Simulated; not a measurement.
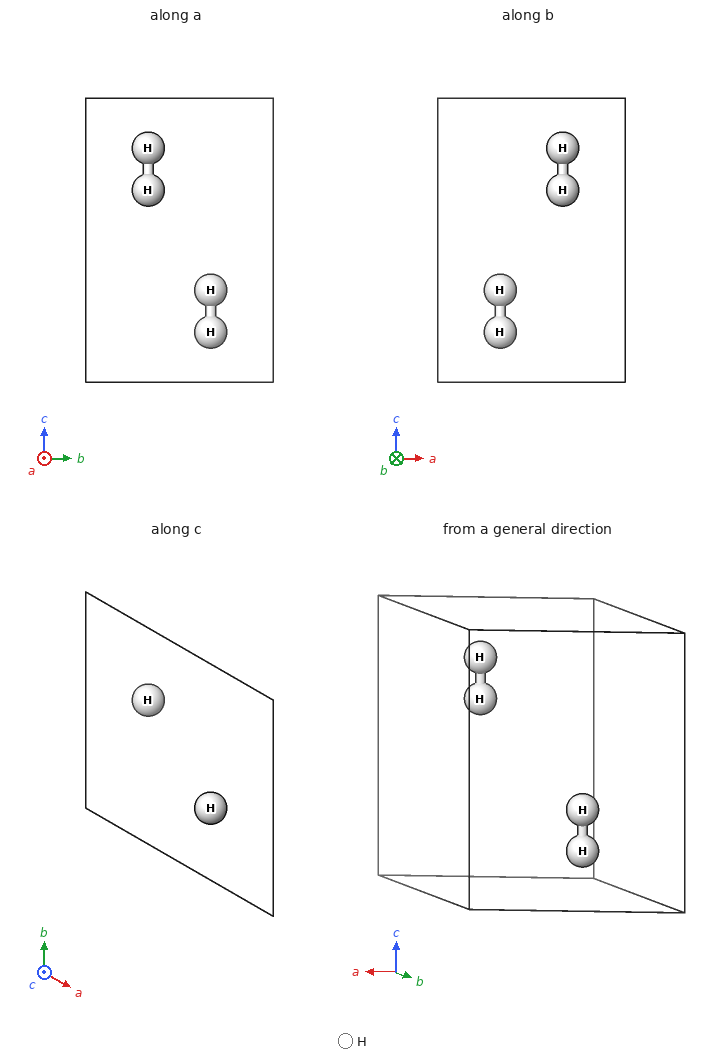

We look at a ball-and-stick model of the crystal along the a axis, along the b axis, along the c axis and from a general direction. The box is the conventional unit cell; atoms on or close to its faces, edges and corners are drawn wherever they repeat.

The cell is given by a = 3.87 Å, b = 3.87 Å, c = 5.08 Å, α = 90.00°, β = 90.00°, γ = 120.00°.

The bonds drawn are H–H up to 0.85 Å (cut-off distances).

The composition is H.

Space group?

Answer. P6_3/mmc (No. 194), with H on 4f.

Which atoms are bonded to H?

Answer. Each H has one H at about 0.8 Å.

In how many dimensions do the bonds extend?

Answer. The bonds build separate H2 groups.

The structure was taken from a structure listed in the Materials Project. Relaxation method: DFT PBE, scalar-relativistic, plane waves, PAW.

Timing: the PBE cell relaxation behind this (4 atoms in its input) took 5.5 s of wall time on one thread (processor not recorded). The program was a development build.
